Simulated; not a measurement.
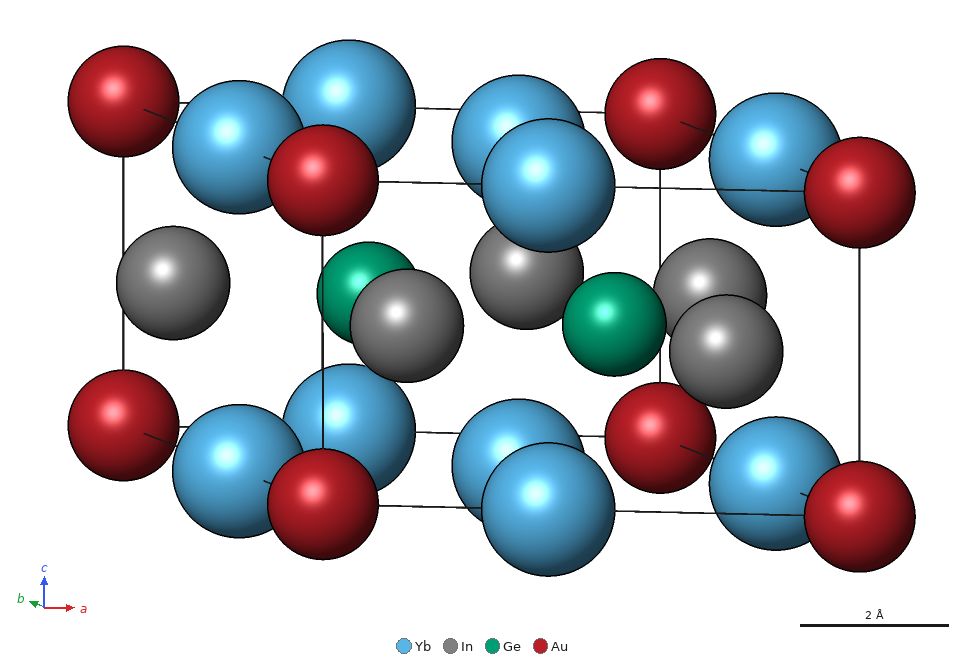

Spheres-only model, viewed slightly off an axis. One conventional unit cell is framed, with atoms on its boundary repeated.

Question: Determine the stoichiometry.

Answer: Yb₃In₃Ge₂Au. The cell holds 3 Yb, 3 In, 2 Ge, 1 Au, counting shared atoms by their share.

Question: Lattice type?

Answer: Primitive hexagonal.

Question: Which space group does it belong to?

Answer: P-62m (No. 189), with Yb on 3f, In on 3g, Ge on 2d and Au on 1a.

It goes back to a measured structure from the Crystallography Open Database, with elements exchanged, so it need not be a known form of the compound. Earlier steps of the study may have refined or changed the cell and positions. A calculation with the program used it as input.

The PBE single point behind this (9 atoms in its input) took 5.1 s of wall time on 8 threads of Arm Neoverse V1, with a peak memory of 1 GiB. The host was shared, and the program was a development build.
